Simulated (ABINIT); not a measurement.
# TlCl (Pm-3m) in ABINIT: further runs

The runs below take TlCl through equation of state, band structure, with PBEsol, WC, LDA-PZ.

Program: ABINIT 10.8.3 (patched build). These are calculated values, not measurements. Logs are shortened: lines on timing, memory, paths and dates and some standing lists are left out, and cuts for length are marked. The log counts tension as positive stress, the text compression.

## (1) Starting point

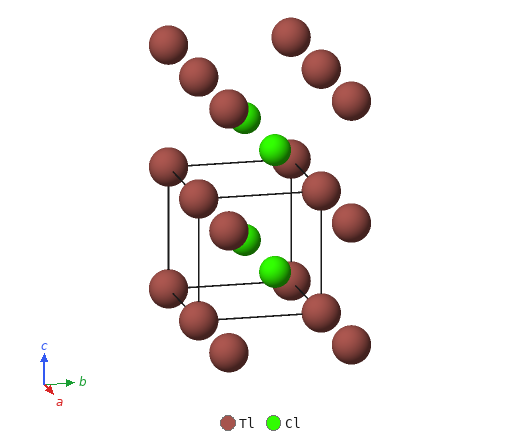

The structure, seen slightly off an axis (thallium brown, chlorine green).

## (2) Equation of state, PBEsol

File run.abi:

```
# Datasets: one volume each
ndtset 7
getwfk -1
scalecart1 3*0.9795861087
scalecart2 3*0.9864848297
scalecart3 3*0.9932883884
scalecart4 3*1.0000000000
scalecart5 3*1.0066227096
scalecart6 3*1.0131594038
scalecart7 3*1.0196128224

# Pseudopotentials
pp_dirpath "./"
pseudos "Tl.GGA_PBE-JTH_sp.xml, Cl.GGA_PBE-JTH.xml"

# Structure
acell 3*1.0 Angstrom
rprim
     3.8340000000     0.0000000000     0.0000000000
     0.0000000000     3.8340000000     0.0000000000
     0.0000000000     0.0000000000     3.8340000000
ntypat 2
znucl 81 17
natom 2
typat 1 2
xred
     0.0000000000     0.0000000000     0.0000000000
     0.5000000000     0.5000000000     0.5000000000

# Plane-wave basis
ecut 680.284656 eV
pawecutdg 47.0

# k points
kptopt 1
ngkpt 7 7 7
nshiftk 1
shiftk 0.0 0.0 0.0

# Exchange and correlation
ixc -116133

# Bands and occupations
nband 9
occopt 3
tsmear 0.00183747

# SCF cycle
nstep 100
tolvrs 1.0e-9

# Output
iomode 3
prtwf 1
prtden 0
prteig 0
prtebands 0
```

Potentials or basis: JTH PAW PBE v2.0 sp.

Launch:

```sh
> abinit run.abi > log 2>&1
```

run.abo:

```text
.Version 10.8.3 of ABINIT
 DATASET    1 : space group Pm -3 m (#221); Bravais cP (primitive cubic)
================================================================================
 Values of the parameters that define the memory need for DATASET  1.
     intxc =       0    ionmov =       0      iscf =      17    lmnmax =       8
     lnmax =       4     mgfft =      32  mpssoang =       2    mqgrid =    3001
     natom =       2  nloc_mem =       2    nspden =       1   nspinor =       1
    nsppol =       1      nsym =      48    n1xccc =       1    ntypat =       2
    occopt =       3   xclevel =       2
       mpw =        2164          nfft =       32768          nkpt =          20
 PAW method is used; the additional fine FFT grid is defined by:
   mgfftf=        45    nfftf =     91125
================================================================================
================================================================================
[... 71 lines left out ...]
 DATASET    7 : space group Pm -3 m (#221); Bravais cP (primitive cubic)
================================================================================
 Values of the parameters that define the memory need for DATASET  7.
     intxc =       0    ionmov =       0      iscf =      17    lmnmax =       8
     lnmax =       4     mgfft =      36  mpssoang =       2    mqgrid =    3001
     natom =       2  nloc_mem =       2    nspden =       1   nspinor =       1
    nsppol =       1      nsym =      48    n1xccc =       1    ntypat =       2
    occopt =       3   xclevel =       2
       mpw =        2428          nfft =       46656          nkpt =          20
 PAW method is used; the additional fine FFT grid is defined by:
   mgfftf=        48    nfftf =    110592
================================================================================
================================================================================

--------------------------------------------------------------------------------
------------- Echo of variables that govern the present computation ------------
--------------------------------------------------------------------------------
 -outvars: echo values of preprocessed input variables --------
            acell      1.8897261259E+00  1.8897261259E+00  1.8897261259E+00 Bohr
              amu      2.04383300E+02  3.54527000E+01
             ecut      2.50000000E+01 Hartree
           getwfk          -1
              ixc     -116133
           jdtset        1    2    3    4    5    6    7
         kptrlatt        7    0    0      0    7    0      0    0    7
          kptrlen1     4.96811493E+01
          kptrlen2     5.00310280E+01
          kptrlen3     5.03760805E+01
          kptrlen4     5.07164698E+01
          kptrlen5     5.10523502E+01
          kptrlen6     5.13838683E+01
          kptrlen7     5.17111629E+01
            natom           2
            nband           9
           ndtset           7
            ngfft1         32      32      32
            ngfft2         36      36      36
            ngfft3         36      36      36
            ngfft4         36      36      36
            ngfft5         36      36      36
            ngfft6         36      36      36
            ngfft7         36      36      36
          ngfftdg1         45      45      45
          ngfftdg2         48      48      48
          ngfftdg3         48      48      48
          ngfftdg4         48      48      48
          ngfftdg5         48      48      48
          ngfftdg6         48      48      48
          ngfftdg7         48      48      48
             nkpt          20
            nstep         100
             nsym          48
           ntypat           2
           occopt           3
        pawecutdg      4.70000000E+01 Hartree
         pawxcdev           0
           prtden           0
        prtebands           0
           prteig           0
            rprim1     3.7557331408E+00  0.0000000000E+00  0.0000000000E+00
                       0.0000000000E+00  3.7557331408E+00  0.0000000000E+00
                       0.0000000000E+00  0.0000000000E+00  3.7557331408E+00
            rprim2     3.7821828371E+00  0.0000000000E+00  0.0000000000E+00
                       0.0000000000E+00  3.7821828371E+00  0.0000000000E+00
                       0.0000000000E+00  0.0000000000E+00  3.7821828371E+00
            rprim3     3.8082676811E+00  0.0000000000E+00  0.0000000000E+00
                       0.0000000000E+00  3.8082676811E+00  0.0000000000E+00
                       0.0000000000E+00  0.0000000000E+00  3.8082676811E+00
            rprim4     3.8340000000E+00  0.0000000000E+00  0.0000000000E+00
                       0.0000000000E+00  3.8340000000E+00  0.0000000000E+00
                       0.0000000000E+00  0.0000000000E+00  3.8340000000E+00
            rprim5     3.8593914686E+00  0.0000000000E+00  0.0000000000E+00
                       0.0000000000E+00  3.8593914686E+00  0.0000000000E+00
                       0.0000000000E+00  0.0000000000E+00  3.8593914686E+00
            rprim6     3.8844531542E+00  0.0000000000E+00  0.0000000000E+00
                       0.0000000000E+00  3.8844531542E+00  0.0000000000E+00
                       0.0000000000E+00  0.0000000000E+00  3.8844531542E+00
            rprim7     3.9091955611E+00  0.0000000000E+00  0.0000000000E+00
                       0.0000000000E+00  3.9091955611E+00  0.0000000000E+00
                       0.0000000000E+00  0.0000000000E+00  3.9091955611E+00
          spgroup         221
           tolvrs      1.00000000E-09
           tsmear      1.83747000E-03 Hartree
            typat      1  2
           useylm           1
           xangst1     0.0000000000E+00  0.0000000000E+00  0.0000000000E+00
                       1.8778665704E+00  1.8778665704E+00  1.8778665704E+00
           xangst2     0.0000000000E+00  0.0000000000E+00  0.0000000000E+00
                       1.8910914185E+00  1.8910914185E+00  1.8910914185E+00
           xangst3     0.0000000000E+00  0.0000000000E+00  0.0000000000E+00
                       1.9041338406E+00  1.9041338406E+00  1.9041338406E+00
           xangst4     0.0000000000E+00  0.0000000000E+00  0.0000000000E+00
                       1.9170000000E+00  1.9170000000E+00  1.9170000000E+00
           xangst5     0.0000000000E+00  0.0000000000E+00  0.0000000000E+00
                       1.9296957343E+00  1.9296957343E+00  1.9296957343E+00
           xangst6     0.0000000000E+00  0.0000000000E+00  0.0000000000E+00
                       1.9422265771E+00  1.9422265771E+00  1.9422265771E+00
           xangst7     0.0000000000E+00  0.0000000000E+00  0.0000000000E+00
                       1.9545977805E+00  1.9545977805E+00  1.9545977805E+00
            xcart1     0.0000000000E+00  0.0000000000E+00  0.0000000000E+00
                       3.5486535190E+00  3.5486535190E+00  3.5486535190E+00
            xcart2     0.0000000000E+00  0.0000000000E+00  0.0000000000E+00
                       3.5736448601E+00  3.5736448601E+00  3.5736448601E+00
            xcart3     0.0000000000E+00  0.0000000000E+00  0.0000000000E+00
                       3.5982914657E+00  3.5982914657E+00  3.5982914657E+00
            xcart4     0.0000000000E+00  0.0000000000E+00  0.0000000000E+00
                       3.6226049834E+00  3.6226049834E+00  3.6226049834E+00
            xcart5     0.0000000000E+00  0.0000000000E+00  0.0000000000E+00
                       3.6465964442E+00  3.6465964442E+00  3.6465964442E+00
            xcart6     0.0000000000E+00  0.0000000000E+00  0.0000000000E+00
                       3.6702763051E+00  3.6702763051E+00  3.6702763051E+00
            xcart7     0.0000000000E+00  0.0000000000E+00  0.0000000000E+00
                       3.6936544915E+00  3.6936544915E+00  3.6936544915E+00
             xred      0.0000000000E+00  0.0000000000E+00  0.0000000000E+00
                       5.0000000000E-01  5.0000000000E-01  5.0000000000E-01
            znucl       81.00000   17.00000

================================================================================

 chkinp: Checking input parameters for consistency, jdtset=   1.

 chkinp: Checking input parameters for consistency, jdtset=   2.
[... 36 lines left out ...]
 getcut: wavevector=  0.0000  0.0000  0.0000  ngfft=  45  45  45
         ecut(hartree)=     47.000   => boxcut(ratio)=   2.00884

--- Pseudopotential description ------------------------------------------------
- pspini: atom type   1  psp file is ./Tl.GGA_PBE-JTH_sp.xml
 Pseudopotential format is: paw10
 basis_size (lnmax)=  4 (lmn_size=  8), orbitals=   0   0   1   1
 Spheres core radius: rc_sph= 2.90164536
 Shapefunction is SIN type: shapef(r)=[sin(pi*r/rshp)/(pi*r/rshp)]**2
 Radius for shape functions =  2.20344523
 Compensation charge density is not taken into account in XC energy/potential

- pspini: atom type   2  psp file is ./Cl.GGA_PBE-JTH.xml
 Pseudopotential format is: paw10
 basis_size (lnmax)=  4 (lmn_size=  8), orbitals=   0   0   1   1
 Spheres core radius: rc_sph= 1.80364889
 Shapefunction is SIN type: shapef(r)=[sin(pi*r/rshp)/(pi*r/rshp)]**2
 Radius for shape functions =  1.25423680
 Compensation charge density is not taken into account in XC energy/potential

   2.37303734E+03                                ecore*ucvol(ha*bohr**3)
--------------------------------------------------------------------------------

================================================================================

--- !BeginCycle
iteration_state: {dtset: 1, }
solver: {iscf: 17, nstep: 100, nline: 4, wfoptalg: 10, }
tolerances: {tolvrs: 1.00E-09, }
...
[... 163 lines left out ...]
 getcut: wavevector=  0.0000  0.0000  0.0000  ngfft=  36  36  36
         ecut(hartree)=     25.000   => boxcut(ratio)=   2.23782

 getcut : COMMENT -
  Note that boxcut > 2.2 ; recall that boxcut=Gcut(box)/Gcut(sphere) = 2
  is sufficient for exact treatment of convolution.
  Such a large boxcut is a waste : you could raise ecut
  e.g. ecut=   31.299110 Hartrees makes boxcut=2

 Fine grid specifications (used for densities):

 getcut: wavevector=  0.0000  0.0000  0.0000  ngfft=  48  48  48
         ecut(hartree)=     47.000   => boxcut(ratio)=   2.17613
--------------------------------------------------------------------------------
[... 171 lines left out ...]
 getcut: wavevector=  0.0000  0.0000  0.0000  ngfft=  36  36  36
         ecut(hartree)=     25.000   => boxcut(ratio)=   2.22250

 getcut : COMMENT -
  Note that boxcut > 2.2 ; recall that boxcut=Gcut(box)/Gcut(sphere) = 2
  is sufficient for exact treatment of convolution.
  Such a large boxcut is a waste : you could raise ecut
  e.g. ecut=   30.871810 Hartrees makes boxcut=2

 Fine grid specifications (used for densities):

 getcut: wavevector=  0.0000  0.0000  0.0000  ngfft=  48  48  48
         ecut(hartree)=     47.000   => boxcut(ratio)=   2.16123
--------------------------------------------------------------------------------
[... 171 lines left out ...]
 getcut: wavevector=  0.0000  0.0000  0.0000  ngfft=  36  36  36
         ecut(hartree)=     25.000   => boxcut(ratio)=   2.20758

 getcut : COMMENT -
  Note that boxcut > 2.2 ; recall that boxcut=Gcut(box)/Gcut(sphere) = 2
  is sufficient for exact treatment of convolution.
  Such a large boxcut is a waste : you could raise ecut
  e.g. ecut=   30.458801 Hartrees makes boxcut=2

 Fine grid specifications (used for densities):

 getcut: wavevector=  0.0000  0.0000  0.0000  ngfft=  48  48  48
         ecut(hartree)=     47.000   => boxcut(ratio)=   2.14672
--------------------------------------------------------------------------------
[... 681 lines left out ...]
-Cartesian components of stress tensor (GPa)         [Pressure= -2.6614E+00 GPa]
- sigma(1 1)=  2.66137068E+00  sigma(3 2)=  0.00000000E+00
- sigma(2 2)=  2.66137068E+00  sigma(3 1)=  0.00000000E+00
- sigma(3 3)=  2.66137068E+00  sigma(2 1)=  0.00000000E+00

== END DATASET(S) ==============================================================
================================================================================

 -outvars: echo values of variables after computation  --------
            acell      1.8897261259E+00  1.8897261259E+00  1.8897261259E+00 Bohr
           etotal1    -1.7377492786E+01
           etotal2    -1.7377494297E+01
           etotal3    -1.7377360760E+01
           etotal4    -1.7377064305E+01
           etotal5    -1.7376634235E+01
           etotal6    -1.7376095079E+01
           etotal7    -1.7375457957E+01
            fcart1    -0.0000000000E+00 -0.0000000000E+00 -0.0000000000E+00
                      -0.0000000000E+00 -0.0000000000E+00 -0.0000000000E+00
            fcart2    -0.0000000000E+00 -0.0000000000E+00 -0.0000000000E+00
                      -0.0000000000E+00 -0.0000000000E+00 -0.0000000000E+00
            fcart3    -0.0000000000E+00 -0.0000000000E+00 -0.0000000000E+00
                      -0.0000000000E+00 -0.0000000000E+00 -0.0000000000E+00
            fcart4    -0.0000000000E+00 -0.0000000000E+00 -0.0000000000E+00
                      -0.0000000000E+00 -0.0000000000E+00 -0.0000000000E+00
            fcart5    -0.0000000000E+00 -0.0000000000E+00 -0.0000000000E+00
                      -0.0000000000E+00 -0.0000000000E+00 -0.0000000000E+00
[... 38 lines left out ...]
                       0.0000000000E+00  0.0000000000E+00  0.0000000000E+00
           xangst1     0.0000000000E+00  0.0000000000E+00  0.0000000000E+00
                       1.8778665704E+00  1.8778665704E+00  1.8778665704E+00
           xangst2     0.0000000000E+00  0.0000000000E+00  0.0000000000E+00
                       1.8910914185E+00  1.8910914185E+00  1.8910914185E+00
           xangst3     0.0000000000E+00  0.0000000000E+00  0.0000000000E+00
                       1.9041338406E+00  1.9041338406E+00  1.9041338406E+00
           xangst4     0.0000000000E+00  0.0000000000E+00  0.0000000000E+00
                       1.9170000000E+00  1.9170000000E+00  1.9170000000E+00
           xangst5     0.0000000000E+00  0.0000000000E+00  0.0000000000E+00
                       1.9296957343E+00  1.9296957343E+00  1.9296957343E+00
           xangst6     0.0000000000E+00  0.0000000000E+00  0.0000000000E+00
                       1.9422265771E+00  1.9422265771E+00  1.9422265771E+00
           xangst7     0.0000000000E+00  0.0000000000E+00  0.0000000000E+00
                       1.9545977805E+00  1.9545977805E+00  1.9545977805E+00
             xred      0.0000000000E+00  0.0000000000E+00  0.0000000000E+00
                       5.0000000000E-01  5.0000000000E-01  5.0000000000E-01
 Calculation completed.
```

It took 98 s on 1 thread of Intel Xeon Platinum 8488C (Sapphire Rapids), shared host; peak memory 0.14 GiB.

Results:

```
Equilibrium volume                      : 26.81 Å³/atom
Bulk modulus                            : 31 GPa
Pressure derivative of the bulk modulus : 4.4
```

Energy against volume, from the lowest point:
```tsv
volume (Å³/atom)	energy (meV/atom)
26.488	0.02
27.052	0.00
27.615	1.82
28.179	5.85
28.743	11.70
29.306	19.04
29.870	27.71
```

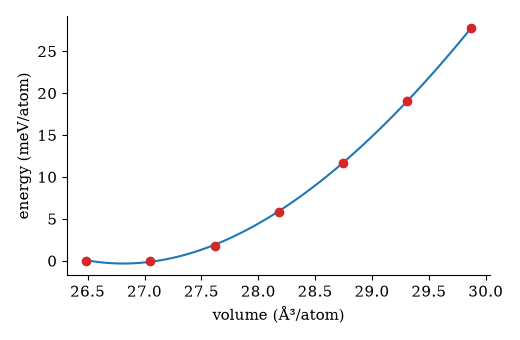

Energy against volume with the fitted curve.

Caveat: pressures at fixed basis lie under the slope of the energies; the PAW data sets were made with another functional, which shifts forces and pressure a little; this set keeps more shells in the core, which shifts pressures and gaps. Zero-point motion and thermal expansion aren't in these numbers.

(Part 1 of 2 ends here.)
